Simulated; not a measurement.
## Electronic structure of CsHgBr$_{3}$ in real space

The calculation's input:

```
crystal:
  lattice:
    - [5.77, 0.0, 0.0]
    - [0.0, 5.77, 0.0]
    - [0.0, 0.0, 5.77]
  atoms:
    - { symbol: Cs, position: [0.0, 0.0, 0.0] }
    - { symbol: Hg, position: [0.4480069324, 0.4480069324, 0.5] }
    - { symbol: Br, position: [0.0, 0.5, 0.5] }
    - { symbol: Br, position: [0.5, 0.0, 0.5] }
    - { symbol: Br, position: [0.5, 0.5, 0.0] }
basis:
  ecutwfc: 420
kpoints:
  mp_grid: { grid: [8, 8, 8] }
hamiltonian:
  xc: pbesol
scf:
  occupations: { method: gaussian, width: 0.15 }
output:
  forces: true
  stress: true
  eigenvalues: true
  write_density: true
  write_potential: true
  elf: true
  volumetric_format: npy
```

Run with:

```sh
dft run input.yaml --threads 1 --pin off --max-ram 2560MiB --backend cpu --events-out ev --progress --plain --runs-dir out
```

Below, planes, directions and counts refer to the conventional cell (a = 5.77 Å, b = 8.16 Å, c = 8.16 Å, α = 90.00°, β = 90.00°, γ = 90.00°).

Space group Amm2; changed on purpose from its base cell (atom 2 (Hg) moved by (-0.300, -0.300) A along x and y); not relaxed (largest force 0.4 eV/Å).

All numbers below come from an electronic-structure code, DFT PBEsol, scalar-relativistic, plane waves, PAW.

In a PAW calculation such maps are meaningful between the atoms, not at the nuclei.

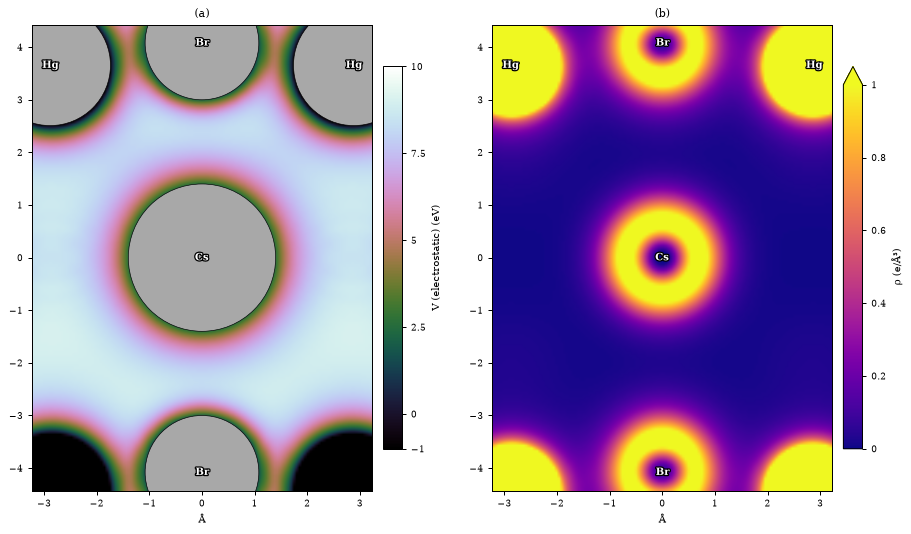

Figure 1. (a) electrostatic potential (local pseudopotential plus Hartree) felt by an electron; (b) valence charge density (pseudo) on the (010) plane of the conventional cell. Grey discs cover the atomic cores in the potential map.

**Interpret the plot.**

- The section cuts through Cs, Hg and Br sites.
- Cs–Br (4.08 Å): ρ at the midpoint is about 0.03 e/Å³.
- Hg–Br (2.92 Å): ρ at the midpoint is about 0.24 e/Å³.
- Between the atoms the lowest density in this plane is 0.005 e/Å³.
- Outside the cores the potential energy rises away from the atoms and is highest about 2.1 Å from the nearest atoms; its zero is arbitrary.

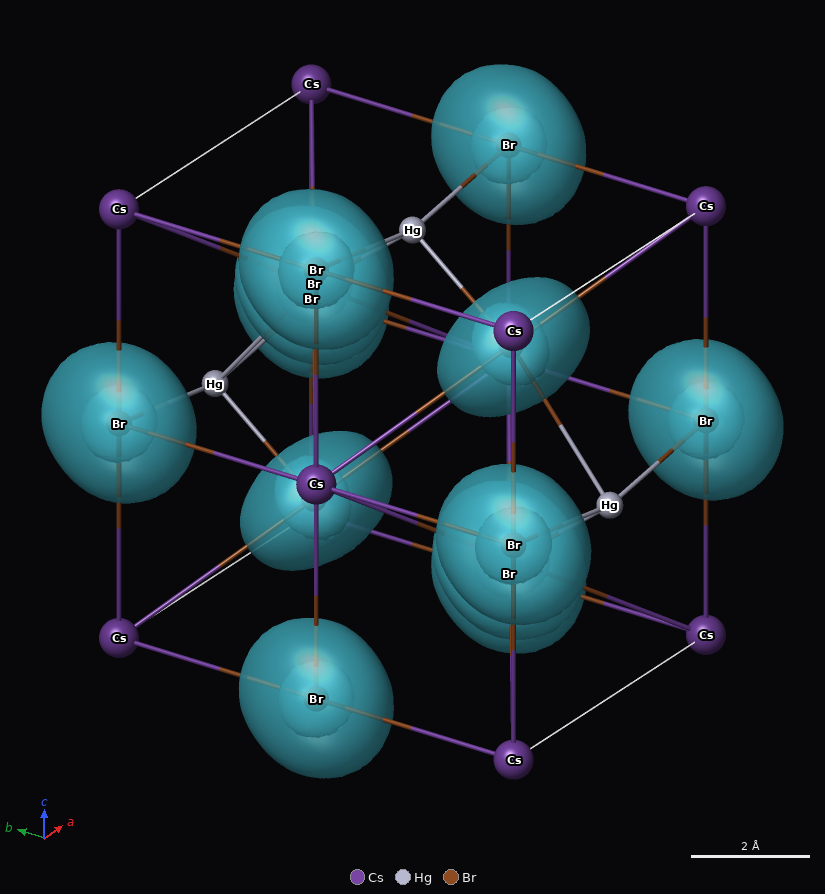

Figure 2. Isosurface of the electron localisation function at 0.75 (cyan), seen at an oblique angle. Only the valence region is drawn (cores and ρ < 0.01 e/Å³ removed). Sticks mark near contacts.

**Identify the bonds, lone pairs and shells in this picture.**

The surface consists of six regions wrapped around Br (the valence shell of each), counted in one cell of 10 atoms. Any copies at cell faces, edges or corners count once. Profiles from the grid: Hg–Br (2.60 Å): the ELF is about 0.30 at the midpoint. Cs–Br (4.08 Å): the ELF is about 0 at the midpoint: no localised pair shows between them.

**Does the calculation make it a metal, or give it a gap?**

It has no gap at the Fermi level in this calculation.

The PBEsol single point behind this (5 atoms in its input) took 85 s of wall time on one thread of Arm Neoverse V1, with a peak memory of 0.68 GiB. The host was shared, so the time is rough. The program was a development build.
